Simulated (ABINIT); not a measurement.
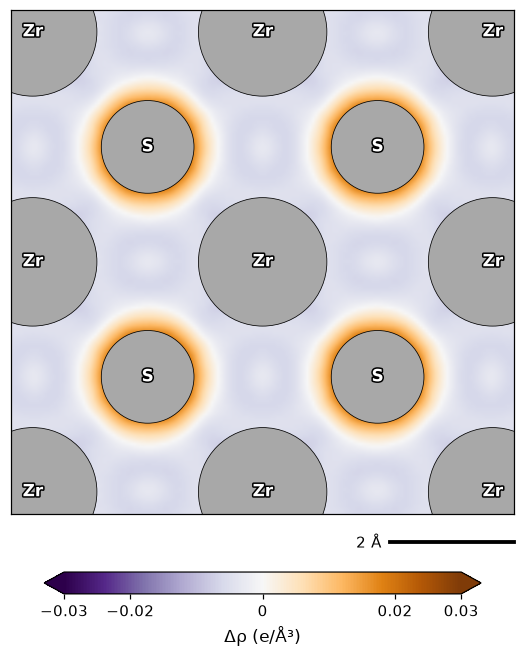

ZrS. Difference of the valence pseudo-densities of two functionals at the same geometry, on the (011) plane of the calculation cell: HCTH407 less REVPBE.

Both computed with ABINIT (plane waves, PAW), on the same k-point mesh. Grey discs cover the atomic cores.

```cif
data_structure
_symmetry_space_group_name_H-M 'P 1'
_symmetry_Int_Tables_number 1
_cell_length_a 3.7123
_cell_length_b 3.7123
_cell_length_c 3.7123
_cell_angle_alpha 60.000
_cell_angle_beta 60.000
_cell_angle_gamma 60.000
_cell_volume 36.18
loop_
_atom_site_label
_atom_site_type_symbol
_atom_site_fract_x
_atom_site_fract_y
_atom_site_fract_z
_atom_site_occupancy
Zr1 Zr 0.00000 0.00000 0.00000 1
S1 S 0.50000 0.50000 0.50000 1
```

Q: What does the difference map show?

A: Against REVPBE, HCTH407 gives less density around Zr (−0.005 e/Å³ on average at 1.2 Å from the nucleus), more density around S (+0.009 e/Å³ on average at 0.9 Å from the nucleus), less density in the space between the atoms (−0.004 e/Å³ on average) and a change of −0.006 e/Å³ at the midpoint of Zr–S.

Wall times with 2 atoms in the input: HCTH407 band structure, 37 s on one thread of AMD EPYC 9R14 (Zen 4); revPBE band structure, 37 s on one thread of Arm Neoverse V2. Launch command: `abinit run.abi > log 2>&1`. The times give a sense of scale, and aren't a controlled comparison. The hosts were shared with other jobs, which can slow a run.
